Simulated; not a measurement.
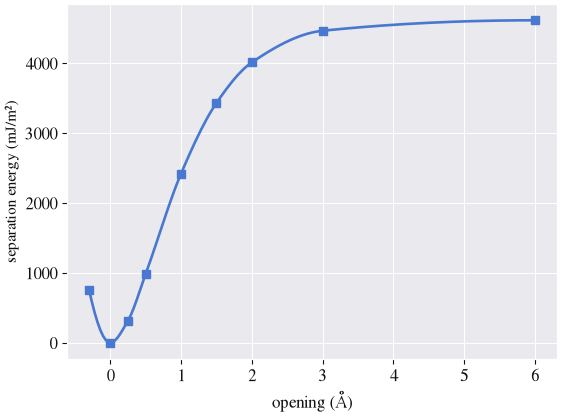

Figure. Separation energy against opening for TiSi₂, space group Cmcm (No. 63).

The energy levels off at about 4620 mJ/m², the work of separating the two rigid halves, or 2310 mJ/m² for each new face on average. The energy rises on both sides of the starting structure, which is therefore the lowest of these points. The separation energy is 762.1 mJ/m² at opening −0.30 Å and 4615.5 mJ/m² at 6.00 Å; the lowest computed point is at opening 0.00 Å (0.0 mJ/m²). The greatest sampled traction is 29.7 GPa. The opening at greatest traction is 0.5 Å.

Computed with an electronic-structure code: rigid opening of a crystal across a plane by lengthening cell vector c along the normal, one cut a cell, unrelaxed, by plane-wave density functional theory with PAW datasets, free energies less that of the undisturbed cell; scalar-relativistic. Level: PBEsol, no spin polarisation.

| setting | value |
| --- | --- |
| wave cutoff | 420 eV |
| k mesh | 13×13×4 |
| occupations | Gaussian |
| smearing width | 0.15 eV |
| k shift | (0, 0, 0) (mesh steps) |
| start | relaxed |
| height of the cut | 0 (fraction of cell vector c) |

Structure:
```
CELL_PARAMETERS angstrom
-3.51705 0.00000 0.00000
0.00000 0.00000 -3.55562
0.00000 -13.34825 0.00000
ATOMIC_POSITIONS crystal
Ti 0.00000 0.25000 0.72142
Ti 0.50000 0.25000 0.22142
Ti 0.00000 0.75000 0.92638
Ti 0.50000 0.75000 0.42638
Si 0.00000 0.25000 0.38389
Si 0.50000 0.25000 0.88389
Si 0.00000 0.75000 0.26391
Si 0.50000 0.75000 0.76391
Si 0.00000 0.25000 0.07362
Si 0.50000 0.25000 0.57362
Si 0.00000 0.75000 0.57418
Si 0.50000 0.75000 0.07418
```

Timing: 9 of the runs behind this (PBEsol single point; inputs of 12 atoms) took 32 s to 1.9 min of wall time each (median 55 s), on 2 threads of Arm Neoverse V2 or Intel Xeon at 2.8 GHz (Skylake/Cascade Lake). Launch command: `dft run input.yaml --threads 2 --pin off --max-ram 5120MiB --backend cpu --events-out ev --progress --plain --runs-dir out`. The hosts were shared, and the program was a development build.
